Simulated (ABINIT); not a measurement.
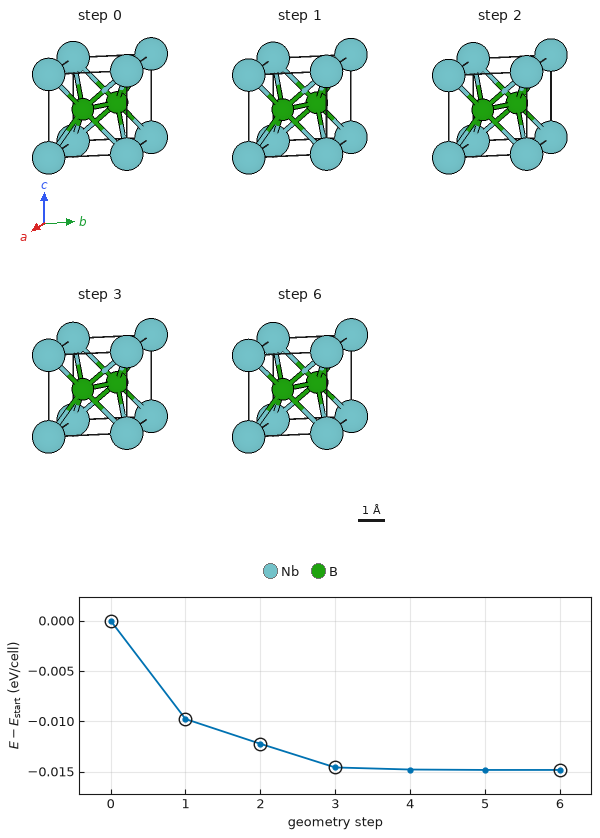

Frames of a relaxation of solid NbB$_{2}$ (set up in P6/mmm), marked on the history of the run. The picture is a ball-and-stick view of the cell of the calculation, seen slightly off an axis.

The run lets cell and atoms move.

Computed with ABINIT 10.8.3, Kohn-Sham DFT of a periodic cell, LDA, HGH LDA.

Input file:
```
# Pseudopotentials
pp_dirpath "./"
pseudos "Nb.hgh, B.hgh"

# Structure
acell 3.086 3.086 3.306 Angstrom
rprim
     1.0000000000     0.0000000000     0.0000000000
    -0.5000000000     0.8660254038     0.0000000000
     0.0000000000     0.0000000000     1.0000000000
ntypat 2
znucl 41 5
natom 3
typat 1 2 2
chkprim 0
chksymtnons 0
tolsym 1.0e-6
xred
            0.0            0.0            0.0
            2/3            1/3            1/2
            1/3            2/3            1/2

# Plane-wave basis
ecut 26.0
ecutsm 0.5

# k points
kptopt 1
ngkpt 8 8 6
nshiftk 1
shiftk 0.0 0.0 0.0

# Exchange and correlation
ixc 7

# Bands and occupations
nband 10
occopt 3
tsmear 0.00183747

# SCF cycle
nstep 80
tolvrs 1.0e-12

# Output
iomode 3
prteig 0
prtebands 0
prtwf 0
prtden 0

# Relaxation
ionmov 22
optcell 2
ntime 50
tolmxf 2.0e-5
dilatmx 1.08
```

Run as
```bash
abinit run.abi > log 2>&1
```

Describe the path.

After 6 geometry steps the energy has fallen by 14.8 meV per cell of the calculation. All forces vanish by symmetry, so only the cell relaxes. Pressure: −5.14 GPa at the start and 0.00 GPa at the end. No atom moves by more than 0.005 Å relative to the cell. The volume changes by −2.0 %, with a = b 3.086 → 3.092 Å (+0.2 %), c 3.306 → 3.227 Å (−2.4 %). Among the contacts that change: Nb–Nb 3.306 → 3.227 Å, B–Nb 2.430 → 2.406 Å, Nb–Nb 3.086 → 3.092 Å. The space group stays P6/mmm (No. 191). From step 0 to 1: volume −1.6 %, energy −9.8 meV per cell of the calculation. From step 1 to 2: volume −0.4 %, energy −2.5 meV per cell of the calculation. From step 2 to 3: volume −0.2 %, energy −2.4 meV per cell of the calculation. From step 3 to 6: volume +0.2 %, energy −0.2 meV per cell of the calculation.

```
step  E − E(0), meV/atom  pressure, GPa  volume, Å³/atom
   0                0.00          -5.14            9.089
   1               -3.26          -0.67            8.947
   2               -4.08           0.41            8.907
   3               -4.86           0.58            8.893
   4               -4.93          -0.19            8.910
   5               -4.95           0.01            8.906
   6               -4.95           0.00            8.906
```

The LDA cell relaxation behind this (3 atoms in its input) took 56 s of wall time on one thread of Arm Neoverse V2. The host was shared with other jobs.
